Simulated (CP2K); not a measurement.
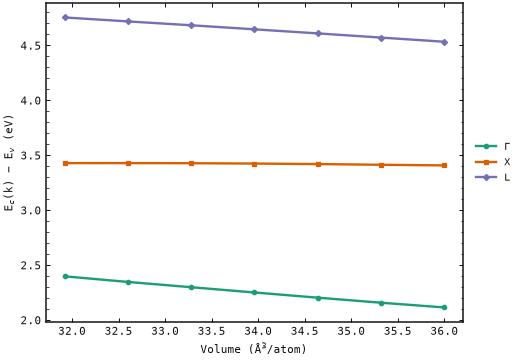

Lowest conduction level at each named k point, counted from the valence-band top at X.

System: antifluorite-type K₂S, space group Fm-3m, 3 atoms in the primitive cell. The cell is scaled uniformly. Computed with CP2K: PBEsol, POTENTIAL_UZH K GTH-PBE-q9, S GTH-PBE-q6; TZVP-MOLOPT-PBE-GTH basis, no spin polarisation, no spin-orbit coupling, 6×6×6 k mesh, Fermi-Dirac smearing of 0.1 eV.

Question: How does each level move from 31.92 Å³/atom to 36.00 Å³/atom?

Answer: Γ falls by 0.29 eV, X stays within 0.02 eV and L falls by 0.22 eV.

Question: Which of these conduction levels is lowest, and does that change?

Answer: The lowest is the one at Γ, over the whole range, so among these points the gap stays indirect.

Question: What are the deformation potentials dE/d ln V?

Answer: Straight lines against ln V have slopes of −2.4 eV at Γ, −0.2 eV at X and −1.8 eV at L.

The values:
```
       volume  Γ (eV)  X (eV)  L (eV)
31.92 Å³/atom    2.40    3.43    4.75
32.60 Å³/atom    2.35    3.43    4.72
33.28 Å³/atom    2.30    3.43    4.68
33.96 Å³/atom    2.25    3.42    4.65
34.64 Å³/atom    2.20    3.42    4.61
35.32 Å³/atom    2.16    3.41    4.57
36.00 Å³/atom    2.11    3.41    4.53
```

The potentials were made for another functional. The basis of atomic orbitals isn't converged, which shifts gaps and empty levels. LDA, GGA and most meta-GGA functionals understate gaps. The cell is a database's computed one.

Wall times with 3 atoms in the input: PBEsol single point (6 runs), 53 to 77 s each on one thread of AMD EPYC 7R43 (Zen 3); PBEsol band structure, 71 s on one thread of Arm Neoverse V1. Launch command of the longest: `OMP_NUM_THREADS=1 cp2k.psmp -i k2s_eos.inp -o k2s_eos.out`. Each time covers all that its run computed. The hosts were shared with other jobs, which can slow a run.
